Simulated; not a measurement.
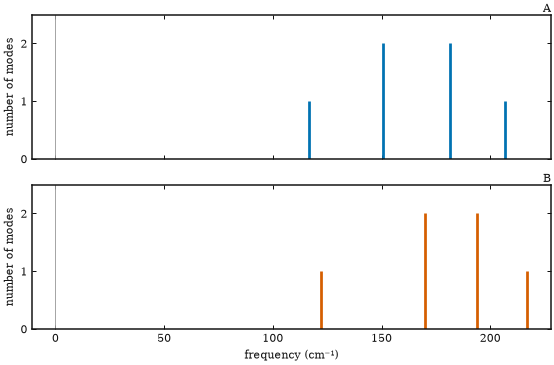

The figure compares two calculations of the zone-centre optical phonon frequencies (the three acoustic modes are left out). The first is for Ti, space group P6/mmm (No. 191).

Cell as given: a = 4.621 Å, b = 4.621 Å, c = 2.847 Å, α = 90.00°, β = 90.00°, γ = 120.00°; 3 atoms.

Calculation: harmonic phonon frequencies at the zone centre with atoms at rest in the given cell, without the long-range term of polar modes, the three translations left out, imaginary frequencies are negative; plane waves with PAW datasets, Γ-centred k mesh. Level: PBE, no spin polarisation.

wave cutoff 420 eV; k mesh 12×12×14; occupations Fermi–Dirac; smearing width 0.15 eV; volume relative to the relaxed cell 1.02; phonon method linear response.

In the second, the cell is compressed by 3.9 % in volume, to 16.86 Å³/atom, with its shape relaxed.

Q: Which of A and B is the second calculation, and what did the change do?

A: B. The highest mode rises from 207.0 to 217.1 cm⁻¹ (+4.9 %) and the lowest optical mode rises from 116.8 to 122.1 cm⁻¹ (+4.5 %). The shift of the highest mode amounts to a Grüneisen parameter of 1.19.

For both, limits of the calculation: bands taken in; metal sensitive to the k mesh.

Of two timed runs behind this (PBE phonon), the shorter took 97 s of wall time and the longer 1.7 min, on one thread of Intel Xeon 6975P-C (Granite Rapids). Launch command: `dft run input.yaml --threads 1 --pin off --max-ram 3072MiB --backend cpu --events-out ev --progress --plain --runs-dir out`. The hosts were shared, and the program was a development build.
